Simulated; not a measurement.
# Geometry relaxation, with input and output: Ag (part 2 of 2)

Ag (slab, 4 atoms in the cell); DFT PBEsol, scalar-relativistic, plane waves, PAW, no spin polarisation; cutoff 420 eV, 10×10×1 k-mesh, Gaussian smearing of 0.1 eV. The structure derives from an entry of the Crystallography Open Database. The input holds or restrains some coordinates. It belongs to a series of runs on one base structure; here: clean slab, lower half held.

Geometry of the input (Å; fractional positions):
```
2.8669  0.0000  0.0000
0.0000  2.8669  0.0000
0.0000  0.0000  23.0816
Ag 0.5000  0.5000  0.3683
Ag 0.0000  0.0000  0.4561
Ag 0.5000  0.5000  0.5439
Ag 0.0000  0.0000  0.6317
```

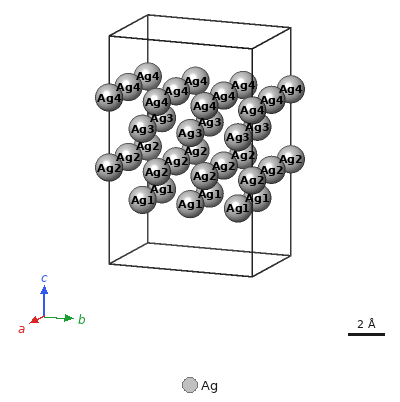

Figure 1. The geometry at step 2 of the log (spheres-only view of the 2 × 3 repeat of the cell, with the vacuum cut short, seen slightly off an axis; atoms are numbered from 1 in the order of the input).

```
WARN: The input density's exchange-correlation potential varies sharply where the density is thin. Do not read a vacuum level from v_tot or v_xc, or from such a field of the output density. On a cell that repeats whose density bears no net charge and no dipole along the vacuum's axis use v_es (v_loc + v_h of the components); under efield.dipole_correction with no amplitude use v_es + v_field, which holds any external_charges[].barrier, or the levels of the report's work_function block, which leave it out; under a non-zero efield.amplitude the vacuum is tilted and has no level; on a cell that repeats and bears such a dipole with no correction it is tilted too, and efield.dipole_correction with no amplitude gives each side of its ramp a level where efield: is served; in a cell that repeats whose density bears a net charge (total_charge, or a fill off its count) it is curved and has none; of a slab under crystal.periodic whose density bears no net charge use v_es, which has a level on each side, short of where the two are joined; of another it falls or rises all the way out and has none; of a slab beside external_charges read slab_vacuum_level instead, which it has where they leave it neutral. The grid or the basis barely resolves most such structure, and the values can differ between equally converged runs; as a rule a tighter scf.convergence.dr2_threshold does not remove it. Where the density itself ripples (under the LDA too) a higher basis.ecutwfc lessens it. The files hold the spikes' plane waves up to the density's cutoff. Files: v_tot and the like, and their columns of v_z.tsv (output.write_potential); v_xc and the like, and their columns of v_comp_z.tsv (output.write_potential_components); where files of the output density stand in their place, no point of their own thin density is over the threshold below, and this is of outcome.potential() and, of a run that writes arrays (npy), the arrays of these names. Measured: with its Gaussian average of σ = 0.25 Å subtracted twice, the exchange-correlation potential is over 0.1 eV at 1 of the grid points where the equally averaged density (valence and model cores) is under 1e-3 e/Å³, and 0.158 eV at the most among them, at an averaged density of 3.1e-7 e/Å³. See output.write_potential in the manual, Limitations
SCF converged after 7 iterations
Free energy (F): -30087.840390 eV
Harris-Foulkes:  -30087.840390 eV  (|F-HF|=2.88e-8)
Internal energy: -30087.835745 eV  (E = F + TS)
E sigma→0 (E₀):  -30087.838067 eV
Entropy (-TS):   -0.004646 eV (-1.161 meV/atom)
Fermi energy:    3.508214 eV
Dipole field:    D = 0.000337 V/Å  (p = 0.000353 e·Å, saw-weighted, corrected)
Work function:   Φ+ = 4.2736 eV   Φ− = 4.2814 eV
Levels:          The Fermi level and band energies are counted from a zero that moves with the ramp; work functions are not
--- Per-component energies (eV) ---
  E_band       = -1985.648601
  E_kinetic    = 2109.240324
  E_local      = -114627.872168  (includes V_loc(G=0)·N_el)
  E_nonlocal   = 331.489430
  E_hartree    = 56391.915791
  E_xc         = -732.770201
  E_vxc        = -934.770923  (∫ρ·V_xc dr)
  E_paw        = -15339.803731  (= ΣΔE_a)
  E_vpaw       = -1647.597153  (= ΣTr[D̂ρ^β])
  E_aug_tail   = 0.001179  (compensation charges beyond the density's cutoff)
  E_efield     = 0.000000  (sawtooth field / dipole correction)
  E_vefield    = 0.000188  (∫n·V_field dr)
  E_ewald      = 41778.672674
  E_core_change = 1.290956  (= ΣΔE_core)
  E_smearing   = -0.004646  (= −TS)
  E_closure    = 0.000000  (closes the sum)
  Σ components = -30087.840390   (vs F -30087.840390, Δ=0.00e0)
--- Forces (eV/Å), atoms counted from 1 ---
  atom   1  Ag    -0.00000000     0.00000000     0.14073574
  atom   2  Ag    -0.00000000     0.00000000    -0.14080368
  atom   3  Ag    -0.00000000     0.00000000    -0.00095236
  atom   4  Ag     0.00000000     0.00000000     0.00102068
  max |Σ_I F_I| component: 3.83e-7 eV/Å
--- Band table (eV; the first three rows and the last of 21) ---
  k-point 0: bands = ["-88.5154", "-88.4920", "-88.2060", "-88.1819", "-52.0574", "-51.9785", "-51.9785", "-51.9717", "-51.9393", "-51.9393", "-51.6996", "-51.6750", "-51.6722", "-51.6722", "-51.6487", "-51.6487", "-4.1020", "-3.0319", "-2.8406", "-2.6911", "-2.3847", "-2.3547", "-1.7854", "-1.4909", "-1.2174", "-1.2174", "-0.6176", "-0.6176", "-0.5234", "-0.4167", "-0.2324", "0.0683", "0.1273", "0.1273", "0.4178", "0.5143", "0.5945", "0.5945", "0.7179", "3.2059", "4.7435", "7.6679", "7.7644", "8.8009", "9.6168", "11.3157"]
  k-point 1: bands = ["-88.5146", "-88.4916", "-88.2054", "-88.1813", "-52.0554", "-51.9938", "-51.9769", "-51.9662", "-51.9485", "-51.9392", "-51.6989", "-51.6810", "-51.6743", "-51.6716", "-51.6576", "-51.6481", "-3.9038", "-2.9171", "-2.7280", "-2.5646", "-2.3463", "-2.1855", "-1.7164", "-1.4155", "-1.2596", "-1.1890", "-0.8026", "-0.6907", "-0.5514", "-0.3784", "-0.2300", "-0.1562", "0.0801", "0.1906", "0.2659", "0.3128", "0.4526", "0.6247", "1.1509", "3.5106", "5.1550", "7.8597", "7.9411", "8.9964", "9.7792", "11.5016"]
  k-point 2: bands = ["-88.5125", "-88.4904", "-88.2039", "-88.1797", "-52.0514", "-52.0206", "-51.9728", "-51.9727", "-51.9637", "-51.9390", "-51.7040", "-51.6970", "-51.6807", "-51.6726", "-51.6701", "-51.6466", "-3.3937", "-2.7539", "-2.4228", "-2.3219", "-2.2952", "-1.7213", "-1.3625", "-1.2488", "-1.2156", "-1.1268", "-1.0225", "-0.8654", "-0.7103", "-0.4315", "-0.3952", "-0.2813", "-0.2121", "0.1650", "0.1734", "0.1905", "0.4581", "0.6040", "1.8169", "4.2716", "6.1619", "8.4344", "8.4682", "9.5816", "10.2541", "10.6618"]
  k-point 20: bands = ["-88.5005", "-88.4809", "-88.1933", "-88.1691", "-52.0732", "-52.0732", "-52.0196", "-52.0196", "-52.0017", "-51.9808", "-51.7568", "-51.7568", "-51.7336", "-51.7336", "-51.6904", "-51.6645", "-2.9108", "-2.8807", "-2.7331", "-2.7331", "-2.2060", "-2.1665", "-1.9248", "-1.9248", "-0.7470", "-0.7470", "-0.0468", "-0.0368", "0.3123", "0.3123", "0.3552", "0.3553", "0.6928", "0.7128", "0.9610", "0.9848", "5.7805", "5.7805", "7.8235", "7.8235", "10.3372", "10.3372", "10.3891", "10.4027", "10.6898", "10.7008"]
--- Relaxed structure (3 steps of the walk, 3 accepted, 0 SCFs on fresh bases) ---
  F+E_penalty+E_count = -30087.84039018 eV   max|allowed force component| = 1.021e-3 eV/Å
  atoms:
    - { symbol: Ag, position: [0.5, 0.5, 0.3682583629000001] }
    - { symbol: Ag, position: [0.0, 0.0, 0.456086121] }
    - { symbol: Ag, position: [0.5, 0.5, 0.5442115187742982] }
    - { symbol: Ag, position: [-4.198628027127739e-35, 0.0, 0.6301711251941535] }
```

Trajectory as extended XYZ (Å, eV, eV/Å), 3 frames, from step=1 to step=3
```
4
Lattice="2.8669 0.0000 0.0000 0.0000 2.8669 0.0000 0.0000 0.0000 23.0816" Properties=species:S:1:pos:R:3:forces:R:3 step=1 energy=-30087.83727
Ag    1.4335    1.4335    8.5000    0.0000   0.0000   0.1400
Ag    0.0000    0.0000   10.5272    0.0000   0.0000  -0.1561
Ag    1.4335    1.4335   12.5544    0.0000   0.0000   0.1561
Ag    0.0000    0.0000   14.5816    0.0000   0.0000  -0.1400
4
Lattice="2.8669 0.0000 0.0000 0.0000 2.8669 0.0000 0.0000 0.0000 23.0816" Properties=species:S:1:pos:R:3:forces:R:3 step=2 energy=-30087.83941
Ag    1.4335    1.4335    8.5000    0.0000   0.0000   0.1411
Ag    0.0000    0.0000   10.5272    0.0000   0.0000  -0.1320
Ag    1.4335    1.4335   12.5652    0.0000   0.0000  -0.0930
Ag    0.0000    0.0000   14.5264    0.0000   0.0000   0.0840
4
Lattice="2.8669 0.0000 0.0000 0.0000 2.8669 0.0000 0.0000 0.0000 23.0816" Properties=species:S:1:pos:R:3:forces:R:3 step=3 energy=-30087.84039
Ag    1.4335    1.4335    8.5000    0.0000   0.0000   0.1407
Ag    0.0000    0.0000   10.5272    0.0000   0.0000  -0.1408
Ag    1.4335    1.4335   12.5613    0.0000   0.0000  -0.0010
Ag    0.0000    0.0000   14.5454    0.0000   0.0000   0.0010
```

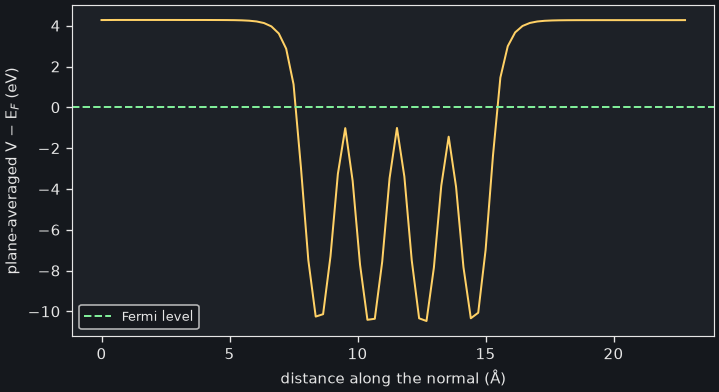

Figure 2. Plane average of the electrostatic potential energy of an electron across the cell, from the Fermi level. The vacuum level lies 4.27 eV above the Fermi level.

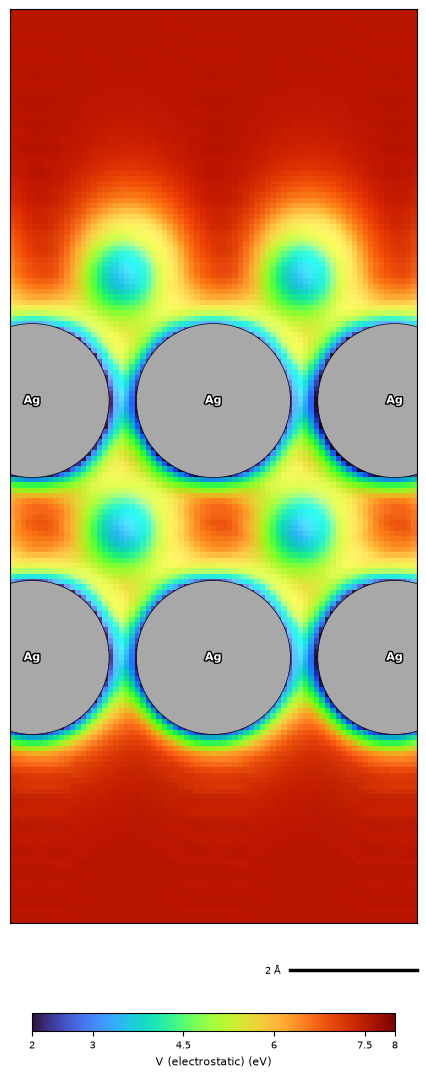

Figure 3. Electrostatic potential energy of an electron on the (010) plane of the calculation cell, a cut from vacuum to vacuum. Grey discs, where drawn, cover atomic cores. The section cuts through Ag sites. The plotted fields are those of the smooth pseudo-waves, so they aren't physical inside the PAW spheres.

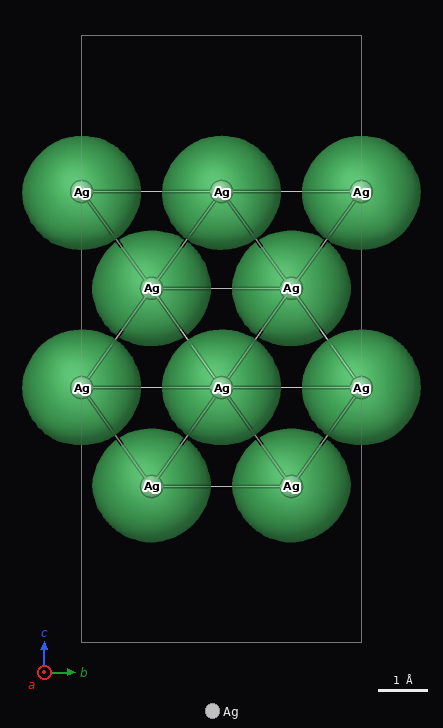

Figure 4. Isosurface of the valence electron density at 0.3 e/Å³ (green), seen along the a axis. Sticks mark near contacts. At this value the density breaks into separate islands; it holds about 90 % of the electrons treated as valence (semicore included). It is pinched off along the Ag–Ag (2.84 Å) contacts. On the grid the lowest density along these lines, outside the cores, is 0.24 e/Å³ (Ag–Ag, 2.84 Å).

Summary

| quantity | value |
| --- | --- |
| outcome | converged under the restraints of the input |
| electrons treated | 76 |
| free energy | −30087.8404 eV |
| work function, top face | 4.27 eV |
| work function, bottom face | 4.28 eV |
| Fermi energy | 3.508 eV |
| gap on the k-point mesh | none (metallic) |
| final volume | 189.71 Å³ |
| work function (upper face) | 4.27 eV |
| largest force (length of the vector) at the end, held atoms and coordinates included | 0.141 eV/Å |
| wall time | 12 s (CPU time 23 s) |
| peak memory | 0.5 GiB |

Remarks

The program warns: the exchange-correlation potential is rough where the density is thin.
